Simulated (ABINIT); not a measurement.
## Optical-spectrum calculation, with input and output: BiBrO (part 2 of 2)

Continued. System: BiBrO (P4/nmm, 6 atoms in the cell). Method: Kohn-Sham DFT of a periodic cell, PBEsol, PseudoDojo NC SR PBEsol v0.4.1 standard, no spin polarisation (ABINIT 10.8.3); cutoff 979.61 eV, 8×8×4 k-mesh, fixed occupations. The structure derives from an entry of the Crystallography Open Database.

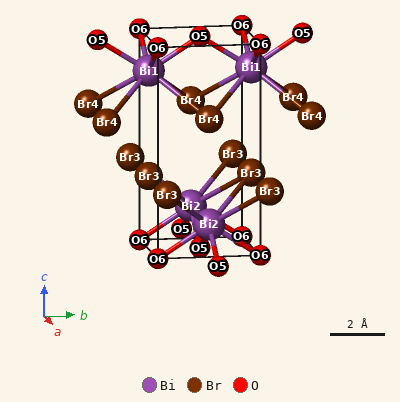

Figure 1. The input geometry (ball-and-stick view of the cell of the calculation, seen slightly off an axis; bonded neighbours outside the cell are drawn too; atoms are numbered from 1 in the order of the input). An atom can appear more than once, as a periodic image.

### The program's output, continued
```
 cartesian coordinates (angstrom) at end:
    1      1.95800000000000     0.00000000000000     6.83314200000000
    2      0.00000000000000     1.95800000000000     1.24385800000000
    3      1.95800000000000     0.00000000000000     2.80271900000000
    4      0.00000000000000     1.95800000000000     5.27428100000000
    5      1.95800000000000     1.95800000000000     0.00000000000000
    6      0.00000000000000     0.00000000000000     0.00000000000000

 cartesian forces (hartree/bohr) at end:
    1     -0.00000000000000    -0.00000000000000    -0.00480007958295
    2     -0.00000000000000    -0.00000000000000     0.00480007958295
    3     -0.00000000000000    -0.00000000000000    -0.00253648041147
    4     -0.00000000000000    -0.00000000000000     0.00253648041147
    5     -0.00000000000000    -0.00000000000000     0.00000000000000
    6     -0.00000000000000    -0.00000000000000     0.00000000000000
 frms,max,avg= 1.8096807E-03 4.8000796E-03   0.000E+00  0.000E+00  0.000E+00 h/b

 cartesian forces (eV/Angstrom) at end:
    1     -0.00000000000000    -0.00000000000000    -0.24683001637356
    2     -0.00000000000000    -0.00000000000000     0.24683001637356
    3     -0.00000000000000    -0.00000000000000    -0.13043106695943
    4     -0.00000000000000    -0.00000000000000     0.13043106695943
    5     -0.00000000000000    -0.00000000000000     0.00000000000000
    6     -0.00000000000000    -0.00000000000000     0.00000000000000
 frms,max,avg= 9.3057521E-02 2.4683002E-01   0.000E+00  0.000E+00  0.000E+00 e/A
 length scales=  1.889726125908  1.889726125908  1.889726125908 bohr
              =  1.000000000000  1.000000000000  1.000000000000 angstroms
 Fermi (or HOMO) energy (hartree) =   0.13279   Average Vxc (hartree)=  -0.38688
 Eigenvalues (hartree) for nkpt=  20  k points:
 kpt#   1, nband= 28, wtk=  0.03125, kpt=  0.0625  0.0625  0.1250 (reduced coord)
  -0.67739   -0.67044   -0.67041   -0.67001   -0.66949   -0.66888   -0.66830   -0.66772
  -0.66756   -0.66663   -0.54721   -0.45547   -0.36873   -0.35801   -0.22040   -0.13735
  -0.04299   -0.03797    0.05180    0.05918    0.06895    0.07353    0.08066    0.09164
   0.10399    0.10762    0.10789    0.11900
 prteigrs : prtvol=0 or 1, do not print more k-points.

--- !EnergyTerms
iteration_state     : {dtset: 1, }
comment             : Components of total free energy in Hartree
kinetic             :  1.09424712999752E+02
hartree             :  7.10588279425198E+01
xc                  : -6.15369699890725E+01
Ewald energy        : -1.29226418919563E+02
psp_core            :  8.05026462061903E+00
local_psp           : -1.94722732746695E+02
non_local_psp       : -3.13969310409726E+01
total_energy        : -2.28349247133412E+02
total_energy_eV     : -6.21369956272624E+03
band_energy         : -1.62339899977127E+01
...

 Cartesian components of stress tensor (hartree/bohr^3)
  sigma(1 1)= -6.66624576E-07  sigma(3 2)=  0.00000000E+00
  sigma(2 2)= -6.66624576E-07  sigma(3 1)=  0.00000000E+00
  sigma(3 3)= -8.33458246E-06  sigma(2 1)=  0.00000000E+00

-Cartesian components of stress tensor (GPa)         [Pressure=  9.4812E-02 GPa]
- sigma(1 1)= -1.96127722E-02  sigma(3 2)=  0.00000000E+00
- sigma(2 2)= -1.96127722E-02  sigma(3 1)=  0.00000000E+00
- sigma(3 3)= -2.45211882E-01  sigma(2 1)=  0.00000000E+00

================================================================================
== DATASET  2 ==================================================================

--- !DatasetInfo
iteration_state: {dtset: 2, }
dimensions: {natom: 6, nkpt: 20, mband: 38, nsppol: 1, nspinor: 1, nspden: 1, mpw: 8649, }
cutoff_energies: {ecut:  36.0, pawecutdg:  -1.0, }
electrons: {nelect:   5.60000000E+01, charge:   0.00000000E+00, occopt:   1.00000000E+00, tsmear:   1.00000000E-02, }
meta: {optdriver: 0, ionmov: 0, optcell: 0, iscf: -2, paral_kgb: 0, }
...

 mkfilename : getden/=0, take file _DEN from output of DATASET   1.

 Real(R)+Recip(G) space primitive vectors, cartesian coordinates (Bohr,Bohr^-1):
 R(1)=  7.4001675  0.0000000  0.0000000  G(1)=  0.1351321  0.0000000  0.0000000
 R(2)=  0.0000000  7.4001675  0.0000000  G(2)=  0.0000000  0.1351321  0.0000000
 R(3)=  0.0000000  0.0000000 15.2633179  G(3)=  0.0000000  0.0000000  0.0655166
 Unit cell volume ucvol=  8.3585713E+02 bohr^3
 Angles (23,13,12)=  9.00000000E+01  9.00000000E+01  9.00000000E+01 degrees

 getcut: wavevector=  0.0000  0.0000  0.0000  ngfft=  40  40  90
         ecut(hartree)=     36.000   => boxcut(ratio)=   2.00125
--------------------------------------------------------------------------------

================================================================================
 Non-SCF case, kpt    1 (  0.06250  0.06250  0.12500), residuals and eigenvalues=
  5.88E-13  8.94E-13  6.86E-13  6.68E-13  9.40E-13  5.03E-13  3.03E-13  3.14E-13
  6.07E-13  4.51E-13  3.15E-13  3.64E-13  2.83E-13  7.72E-13  4.20E-13  5.87E-13
  7.98E-13  4.05E-13  2.03E-13  5.27E-13  4.25E-13  8.01E-13  9.25E-13  8.03E-13
  9.39E-13  6.53E-13  9.30E-13  9.15E-13  3.34E-13  2.40E-13  3.14E-13  5.74E-13
  6.45E-13  3.88E-13  3.36E-13  7.90E-13  6.52E-13  2.23E-11
 -6.7739E-01 -6.7044E-01 -6.7041E-01 -6.7001E-01 -6.6949E-01 -6.6888E-01
 -6.6830E-01 -6.6772E-01 -6.6756E-01 -6.6663E-01 -5.4721E-01 -4.5547E-01
 -3.6873E-01 -3.5801E-01 -2.2040E-01 -1.3735E-01 -4.2988E-02 -3.7969E-02
  5.1804E-02  5.9180E-02  6.8949E-02  7.3527E-02  8.0661E-02  9.1641E-02
  1.0399E-01  1.0762E-01  1.0789E-01  1.1900E-01  2.2783E-01  2.5403E-01
  3.0460E-01  3.1629E-01  3.6534E-01  3.7019E-01  3.9905E-01  4.3568E-01
  4.4262E-01  4.8174E-01
 prteigrs : prtvol=0 or 1, do not print more k-points.

--- !ResultsGS
iteration_state: {dtset: 2, }
comment   : Summary of ground state results
lattice_vectors:
- [  7.4001675,   0.0000000,   0.0000000, ]
- [  0.0000000,   7.4001675,   0.0000000, ]
- [  0.0000000,   0.0000000,  15.2633179, ]
lattice_lengths: [   7.40017,    7.40017,   15.26332, ]
lattice_angles: [ 90.000,  90.000,  90.000, ] # degrees, (23, 13, 12)
lattice_volume:   8.3585713E+02
convergence: {deltae:  0.000E+00, res2:  0.000E+00, residm:  9.991E-13, diffor:  0.000E+00, }
etotal    :  -2.28349247E+02
entropy   :   0.00000000E+00
fermie    :   1.32794550E-01
cartesian_stress_tensor: null
pressure_GPa: null
xred      :
- [  5.0000E-01,   0.0000E+00,   8.4600E-01, Bi]
- [  0.0000E+00,   5.0000E-01,   1.5400E-01, Bi]
- [  5.0000E-01,   0.0000E+00,   3.4700E-01, Br]
- [  0.0000E+00,   5.0000E-01,   6.5300E-01, Br]
- [  5.0000E-01,   5.0000E-01,   0.0000E+00,  O]
- [  0.0000E+00,   0.0000E+00,   0.0000E+00,  O]
cartesian_forces: null
force_length_stats: {min: null, max: null, mean: null, }
...

 Integrated electronic density in atomic spheres:
 ------------------------------------------------
 Atom  Sphere_radius  Integrated_density
    1        2.00000         10.67079900
    2        2.00000         10.67079900
    3        2.00000          4.19686507
    4        2.00000          4.19686507
    5        2.00000          6.13585969
    6        2.00000          6.13585969
================================================================================

 ----iterations are completed or convergence reached----

 Mean square residual over all n,k,spin=   53.706E-14; max=  99.908E-14
 reduced coordinates (array xred) for    6 atoms
       0.500000000000      0.000000000000      0.846000000000
       0.000000000000      0.500000000000      0.154000000000
       0.500000000000      0.000000000000      0.347000000000
       0.000000000000      0.500000000000      0.653000000000
       0.500000000000      0.500000000000      0.000000000000
       0.000000000000      0.000000000000      0.000000000000

 cartesian coordinates (angstrom) at end:
    1      1.95800000000000     0.00000000000000     6.83314200000000
    2      0.00000000000000     1.95800000000000     1.24385800000000
    3      1.95800000000000     0.00000000000000     2.80271900000000
    4      0.00000000000000     1.95800000000000     5.27428100000000
    5      1.95800000000000     1.95800000000000     0.00000000000000
    6      0.00000000000000     0.00000000000000     0.00000000000000
 length scales=  1.889726125908  1.889726125908  1.889726125908 bohr
              =  1.000000000000  1.000000000000  1.000000000000 angstroms
 Eigenvalues (hartree) for nkpt=  20  k points:
 kpt#   1, nband= 38, wtk=  0.03125, kpt=  0.0625  0.0625  0.1250 (reduced coord)
  -0.67739   -0.67044   -0.67041   -0.67001   -0.66949   -0.66888   -0.66830   -0.66772
  -0.66756   -0.66663   -0.54721   -0.45547   -0.36873   -0.35801   -0.22040   -0.13735
  -0.04299   -0.03797    0.05180    0.05918    0.06895    0.07353    0.08066    0.09164
   0.10399    0.10762    0.10789    0.11900    0.22783    0.25403    0.30460    0.31629
   0.36534    0.37019    0.39905    0.43568    0.44262    0.48174
 prteigrs : prtvol=0 or 1, do not print more k-points.

================================================================================
== DATASET  3 ==================================================================

--- !DatasetInfo
iteration_state: {dtset: 3, }
dimensions: {natom: 6, nkpt: 20, mband: 34, nsppol: 1, nspinor: 1, nspden: 1, mpw: 8649, }
cutoff_energies: {ecut:  36.0, pawecutdg:  -1.0, }
electrons: {nelect:   5.60000000E+01, charge:   0.00000000E+00, occopt:   1.00000000E+00, tsmear:   1.00000000E-02, }
meta: {optdriver: 8, wfk_task: 7, }
...

 mkfilename : getwfk/=0, take file _WFK from output of DATASET   2.

--------------------------------------------------------------------------------

 Computation of velocity matrix elements (DDK)

 Parameters extracted from the Abinit header:
    ecut:     36.0
    nkpt:    256
    mband:   38
    nsppol:  1
    nspinor: 1
    useylm:  0
    inclvkb: 2
    bmin: 1, bmax: 38
    Computing diagonal and off-diagonal matrix elements
    Between band index bmin: 1, bmax: 38

== END DATASET(S) ==============================================================
================================================================================

 -outvars: echo values of variables after computation  --------
            acell      1.8897261259E+00  1.8897261259E+00  1.8897261259E+00 Bohr
           etotal1    -2.2834924713E+02
           etotal3     0.0000000000E+00
            fcart1    -0.0000000000E+00 -0.0000000000E+00 -4.8000795829E-03
                      -0.0000000000E+00 -0.0000000000E+00  4.8000795829E-03
                      -0.0000000000E+00 -0.0000000000E+00 -2.5364804115E-03
                      -0.0000000000E+00 -0.0000000000E+00  2.5364804115E-03
                      -0.0000000000E+00 -0.0000000000E+00  7.2280144832E-20
                      -0.0000000000E+00 -0.0000000000E+00  7.2280144832E-20
            fcart3     0.0000000000E+00  0.0000000000E+00  0.0000000000E+00
                       0.0000000000E+00  0.0000000000E+00  0.0000000000E+00
                       0.0000000000E+00  0.0000000000E+00  0.0000000000E+00
                       0.0000000000E+00  0.0000000000E+00  0.0000000000E+00
                       0.0000000000E+00  0.0000000000E+00  0.0000000000E+00
                       0.0000000000E+00  0.0000000000E+00  0.0000000000E+00
            rprim      3.9160000000E+00  0.0000000000E+00  0.0000000000E+00
                       0.0000000000E+00  3.9160000000E+00  0.0000000000E+00
                       0.0000000000E+00  0.0000000000E+00  8.0770000000E+00
           strten1    -6.6662457607E-07 -6.6662457606E-07 -8.3345824639E-06
                       0.0000000000E+00  0.0000000000E+00  0.0000000000E+00
           strten3     0.0000000000E+00  0.0000000000E+00  0.0000000000E+00
                       0.0000000000E+00  0.0000000000E+00  0.0000000000E+00
           xangst      1.9580000000E+00  0.0000000000E+00  6.8331420000E+00
                       0.0000000000E+00  1.9580000000E+00  1.2438580000E+00
                       1.9580000000E+00  0.0000000000E+00  2.8027190000E+00
                       0.0000000000E+00  1.9580000000E+00  5.2742810000E+00
                       1.9580000000E+00  1.9580000000E+00  0.0000000000E+00
                       0.0000000000E+00  0.0000000000E+00  0.0000000000E+00
             xred      5.0000000000E-01  0.0000000000E+00  8.4600000000E-01
                       0.0000000000E+00  5.0000000000E-01  1.5400000000E-01
                       5.0000000000E-01  0.0000000000E+00  3.4700000000E-01
                       0.0000000000E+00  5.0000000000E-01  6.5300000000E-01
                       5.0000000000E-01  5.0000000000E-01  0.0000000000E+00
                       0.0000000000E+00  0.0000000000E+00  0.0000000000E+00
 Calculation completed.
```

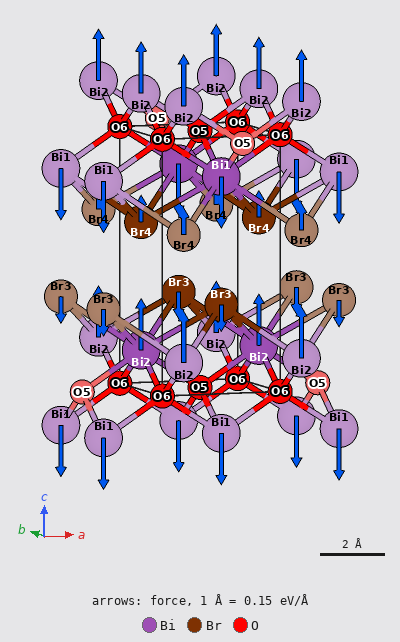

Figure 2. Forces on the atoms as blue arrows (ball-and-stick view of the cell of the calculation, seen slightly off an axis; neighbours outside the cell are drawn fainter; atoms are numbered from 1 in the order of the input). The largest act on Bi1, Bi2 (0.25 eV/Å); Br3, Br4 (0.13 eV/Å). The geometry is not a stationary point of this energy.

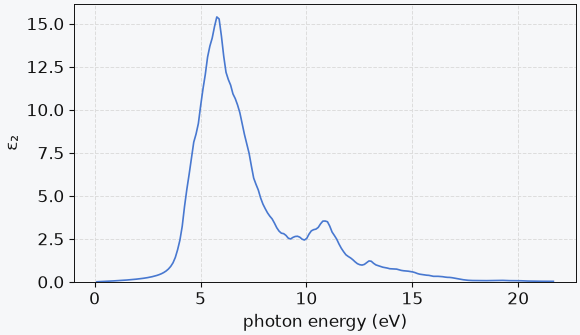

Figure 3. Imaginary part of the dielectric function (first component that the program prints). The highest peak, 15.4, lies at 5.77 eV.

This output came from the following input.

### Input
```
# Datasets
ndtset 3

# Pseudopotentials
pp_dirpath "./"
pseudos "Bi.upf, Br.upf, O.upf"

# Structure
acell 3*1.0 Angstrom
rprim
     3.9160000000     0.0000000000     0.0000000000
     0.0000000000     3.9160000000     0.0000000000
     0.0000000000     0.0000000000     8.0770000000
ntypat 3
znucl 83 35 8
natom 6
typat 1 1 2 2 3 3
xred
            1/2            0.0   0.8460000000
            0.0            1/2   0.1540000000
            1/2            0.0   0.3470000000
            0.0            1/2   0.6530000000
            1/2            1/2            0.0
            0.0            0.0            0.0

# Plane-wave basis
ecut 36.0

# k points
ngkpt 8 8 4
nshiftk 1
shiftk 0.5 0.5 0.5
istwfk *1

# Exchange and correlation
ixc -116133

# Bands and occupations
occopt 1

# SCF cycle
nstep 80
diemac 6.0

# Output
iomode 3
prteig 0
prtebands 0

# Dataset 1: ground state
nband1 28
tolvrs1 1.0e-12
prtden1 1
prtwf1 0
kptopt1 1

# Dataset 2: empty bands at fixed density
iscf2 -2
getden2 1
nband2 38
nbdbuf2 4
tolwfr2 1.0e-12
nstep2 120
prtden2 0
kptopt2 1

# Dataset 3: wave functions and velocity matrix elements in the full zone
optdriver3 8
wfk_task3 "wfk_optics_fullbz"
getwfk3 2
nband3 34
kptopt3 1
prtevk3 1
inclvkb3 2
```

### File optic.abi
```
&FILES
 ddkfile_1 = 'runo_DS3_1_EVK.nc',
 ddkfile_2 = 'runo_DS3_2_EVK.nc',
 ddkfile_3 = 'runo_DS3_3_EVK.nc',
 wfkfile = 'runo_DS3_WFK.nc'
/
&PARAMETERS
 broadening = 0.007350,
 domega = 0.002,
 maxomega = 0.8,
 scissor = 0.036749,
 tolerance = 0.002
/
&COMPUTATIONS
 num_lin_comp = 2,
 lin_comp = 11,33,
 num_nonlin_comp = 0
/
```

Run as:
```bash
mpirun --bind-to none -np 4 abinit run.abi > log 2>&1
optic optic.abi > optic.log 2>&1
```

### Key numbers

- outcome: converged
- space group (tolerance 0.01 Å): P4/nmm (129)
- electrons treated: 56
- free energy: −6213.6996 eV
- Fermi energy: 3.614 eV
- pressure: 0.09 GPa
- largest force (length of the vector): 0.247 eV/Å
- hardware: 4 threads of Arm Neoverse V1, 24 GiB of memory available, shared host

### Notes

Further notes kept with the run: Slow version without MPI-IO support. Processors send data to master. Points of doubt noted for this run: cutoff too low for stress. Spin–orbit coupling is left out, which matters for Bi.
